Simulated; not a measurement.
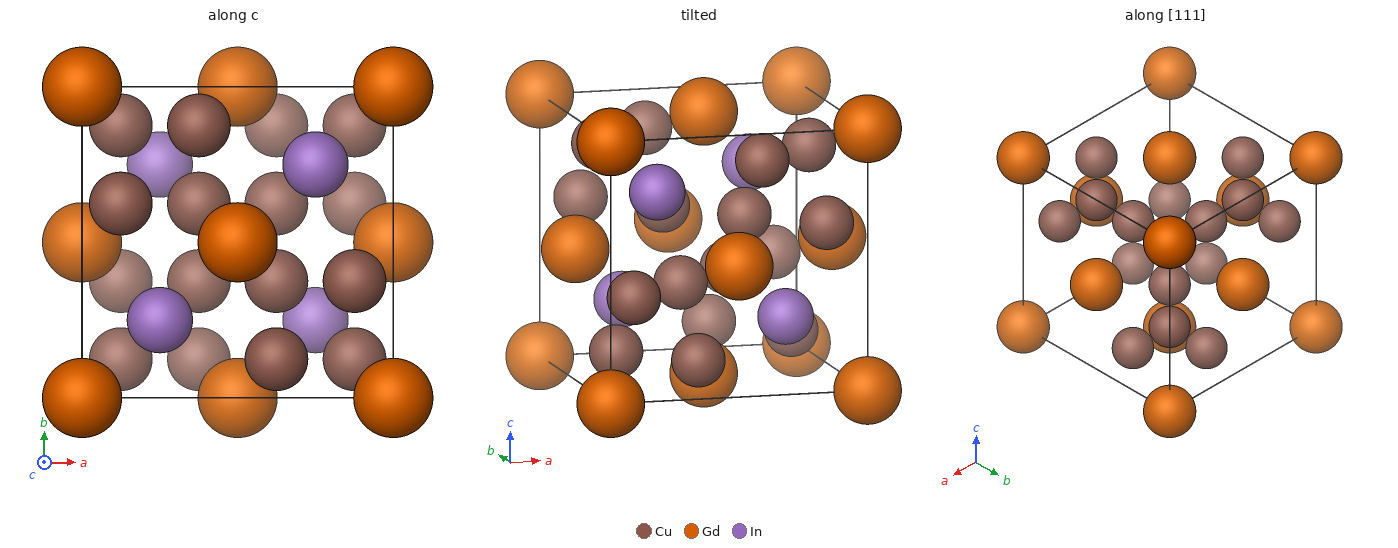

Spheres-only drawing of the structure, looking along the c axis, slightly off an axis and along [111]. The conventional unit cell is outlined; an atom on or near a face, edge or corner is repeated at each equivalent position. Cell: a = 7.287 Å, b = 7.287 Å, c = 7.287 Å, α = 90.00°, β = 90.00°, γ = 90.00°.

Characterise what is shown.

- Chemical formula GdInCu₄.
- The structure has F-43m (No. 216) symmetry and a face-centred cubic lattice.
- Cell content 4 Gd, 4 In, 16 Cu; Z = 4.
- About every Cu there are six Cu, three Gd and three In (about 2.6 Å to Cu, 3.0 Å to Gd, 3.0 Å to In). Each Gd is bonded to twelve Cu and four In (about 3.0 Å to Cu, 3.2 Å to In). Each In atom has twelve Cu and four Gd (about 3.0 Å to Cu, 3.2 Å to Gd) around it.

Its origin is a structure listed in the Materials Project. Atoms and cell were optimised with DFT PBE, scalar-relativistic, plane waves, PAW.

The PBE cell relaxation behind this (6 atoms in its input) took 40 s (wall time) on 8 threads of Arm Neoverse V1, with a peak memory of 0.82 GiB. The host was shared with other jobs. The program was a development build.
